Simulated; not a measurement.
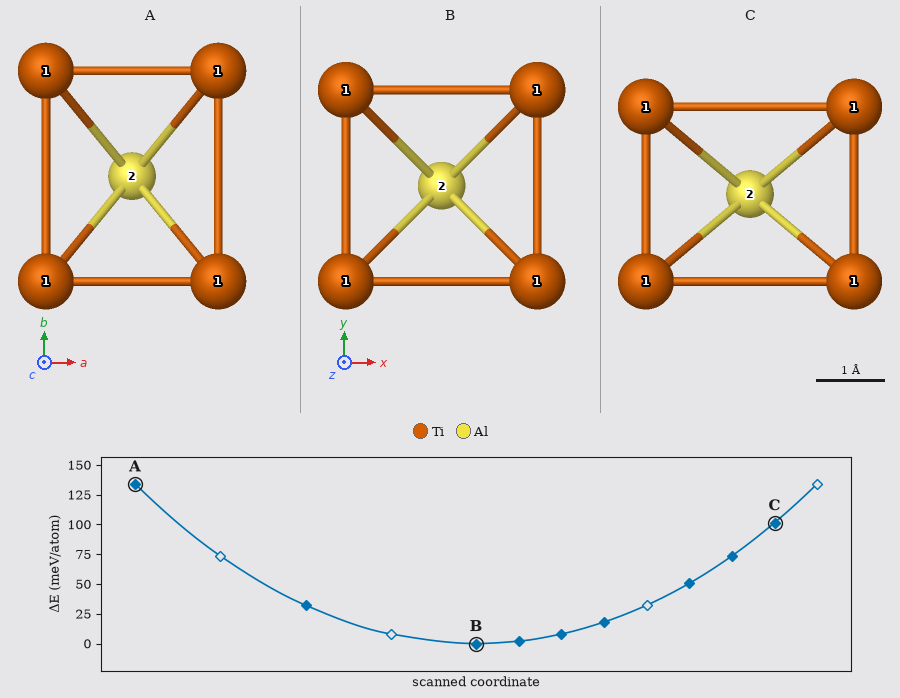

Frames of a one-coordinate scan of crystalline TiAl (P4/mmm). x, y and z are the Cartesian axes of the input. Hollow markers are points alike by symmetry, not computed again. A ball-and-stick model of the cell of the calculation, seen along the c axis.

These are results of an electronic-structure code, DFT PBEsol, scalar-relativistic, plane waves, PAW, not measurements. Settings: plane-wave cutoff 420 eV; k-point mesh 16 × 16 × 12; occupations gaussian; smearing width 0.15 eV; no spin polarisation. Energies (free energies at the smearing named) are counted from the cell as listed in its source, which wasn't relaxed.

Q: What is being scanned?

A: The cell is strained along x and oppositely along y, with the atoms kept at their fractional coordinates. In the frames the strain is −0.10 (A), 0.00 (B), 0.0875 (C). The lowest computed point lies at the strain 0.00 (0.0 meV/atom). The unrelaxed reference is under a pressure of −3.9 GPa. The distortion takes the space group from P4/mmm to Pmmm. At the strain −0.10 the cell of the drawing goes a 2.837 → 2.554 Å, b 2.837 → 3.121 Å.

Time and hardware: 9 of the runs behind this (PBEsol single point; inputs of 2 atoms) needed 5.1 to 15 s of wall time each (median 12 s), on one thread of Intel Xeon Platinum 8259CL (Skylake/Cascade Lake) or Intel Xeon Platinum 8488C (Sapphire Rapids). The hosts were shared, and the program was a development build.
